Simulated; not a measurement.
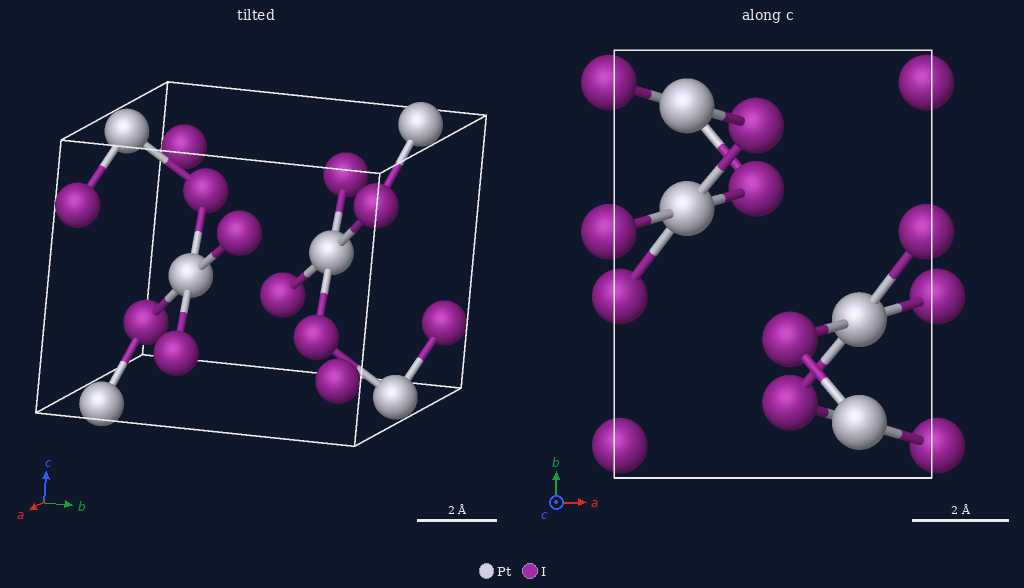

This ball-and-stick model is shown slightly off an axis and along the c axis. The wireframe shows the conventional unit cell.

Description:

Chemical formula PtI2. Space group P2_1/c (No. 14), lattice primitive monoclinic. Atoms per cell: 12 (4 Pt, 8 I). Pt sits among four I in a distorted square planar arrangement at about 2.6 Å. Each I atom has two Pt in a bent arrangement at about 2.6 Å around it. The contacts within bonding distance build PtI2 layers parallel to (100).

The structure comes from a structure listed in the Materials Project. Earlier steps of the study may have refined or changed the cell and positions. It went into a calculation with the program.

The PBE single point behind this (12 atoms in its input) took 15 s of wall time on 4 threads of Intel Xeon Platinum 8259CL (Skylake/Cascade Lake), with a peak memory of 1.7 GiB. The host was shared, and the program was a development build.
